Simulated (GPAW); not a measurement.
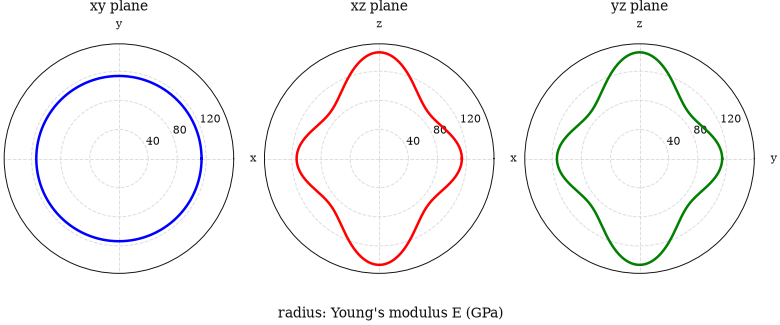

The plot gives the computed Young's modulus as a function of direction in the xy, xz and yz planes.

Method: PAW DFT in plane waves, on a grid or in atomic orbitals, no spin polarisation; elastic constants in Voigt order on the axes of the given cell (GPAW 26.7.0). Level: PBEsol.

> For which of these solids was it computed?
A. GaAs, P6_3mc (No. 186), 22.7 Å³/atom
B. RbCl, Fm-3m (No. 225), 35.0 Å³/atom
C. GaP, F-43m (No. 216), 20.6 Å³/atom

A, GaAs: E along x, y, z: 114, 114, 146 GPa. The others give: GaP, E along x, y, z: 93.2, 93.2, 93.2 GPa; RbCl, E along x, y, z: 38.4, 38.4, 38.4 GPa.

Timing: 3 timed runs behind this (PBEsol elastic-constant; inputs of 2 to 4 atoms) took 2.9 to 15 min of wall time each, on one thread of AMD EPYC 7R43 (Zen 3) or Arm Neoverse V2. The hosts were shared, so the times are rough.
